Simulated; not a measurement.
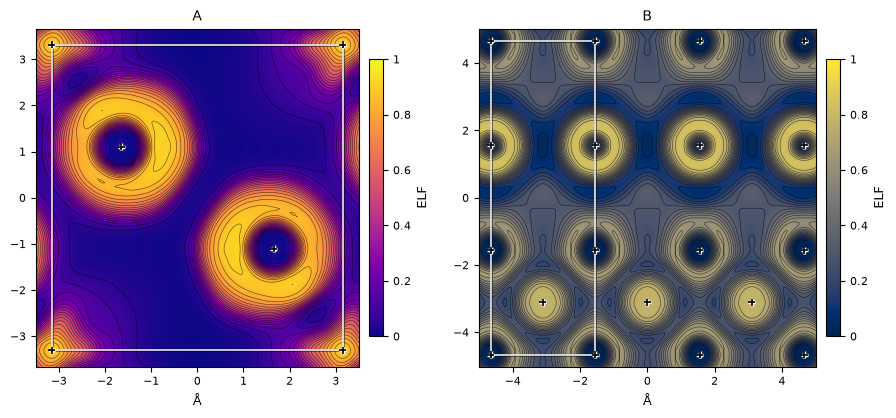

The electron localisation function of 2 systems, each on a plane through atoms (crosses mark nuclei in the plane).

Method: DFT, PAW plane waves, PBE.

System 1: GdB2Rh3, the (110) plane of the conventional cell. Space group P6/mmm; computed pressure about 4 GPa in this cell; computed without spin polarisation; not the lowest SCF solution found, which lies 1193 meV/atom lower.

```
B Gd Rh
1.0
     5.39368    0.00000    0.00000
    -2.69684    4.67107    0.00000
     0.00000    0.00000    3.10663
B Gd Rh
2 1 3
Direct
  0.33330 0.66670 0.00000
  0.66660 0.33330 0.00000
  0.00000 0.00000 0.00000
  0.50000 0.00000 0.50000
  0.50000 0.50000 0.50000
  0.00000 0.50000 0.50000
```

System 2: FeBr2, the (110) plane of the conventional cell. Space group P-3m1; not relaxed (largest force 1.6 eV/Å); computed pressure about −8 GPa in this cell; computed without spin polarisation.

```yaml
crystal:
  lattice:
    - [3.82270, 0.00000, 0.00000]
    - [-1.91135, 3.31056, 0.00000]
    - [0.00000, 0.00000, 6.30368]
  atoms:
    - { symbol: Fe, position: [0.00000, 0.00000, 0.00000] }
    - { symbol: Br, position: [0.66667, 0.33333, 0.23810] }
    - { symbol: Br, position: [0.33333, 0.66667, 0.76190] }
```

> Which map belongs to which system?

Panel A is system 2, FeBr2: the plane holds Fe and Br. Fe–Br (2.67 Å): the ELF is about 0.55 at the midpoint. Panel B is system 1, GdB2Rh3: the plane holds B, Gd and Rh. B–Rh (2.20 Å): the ELF peaks at about 0.65 in the valence shell of B, 0.7 Å from its nucleus, and is about 0.30 at the midpoint.

Time and hardware: of two timed runs behind this (inputs of 3 to 6 atoms), the shorter took 28 s of wall time and the longer 54 s, on one thread (processor not recorded). The program was a development build.
